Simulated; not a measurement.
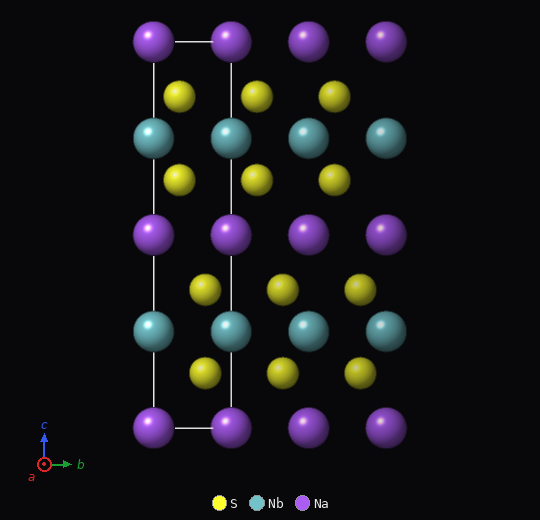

The picture looks along a close-packed row of the hexagonal mesh; c points upwards. Every atom sits on one of the three columns of the mesh; call them A, B, C in the order in which they first turn up. The sequence starts with the first layer at or above the cell's origin.

NaNbS2: the input geometry of an electronic-structure calculation (not necessarily at equilibrium).

### List the layers of one repeat.

Na(A) – S(B) – Nb(A) – S(B) – Na(A) – S(C) – Nb(A) – S(C) (eight layers in 14.52 Å).

### How are the S layers alone stacked?

S layers alone: BBCC, a sequence in which some neighbouring layers lie directly above each other.

### Which positions between or in the S layers do the other atoms fill?

Nb: two trigonal-prismatic sites; Na: two octahedral sites in each hexagonal cell.

Time and hardware: the run behind this (8 atoms in its input) needed 10 s (wall time) on 2 threads (processor not recorded). The program was a development build.
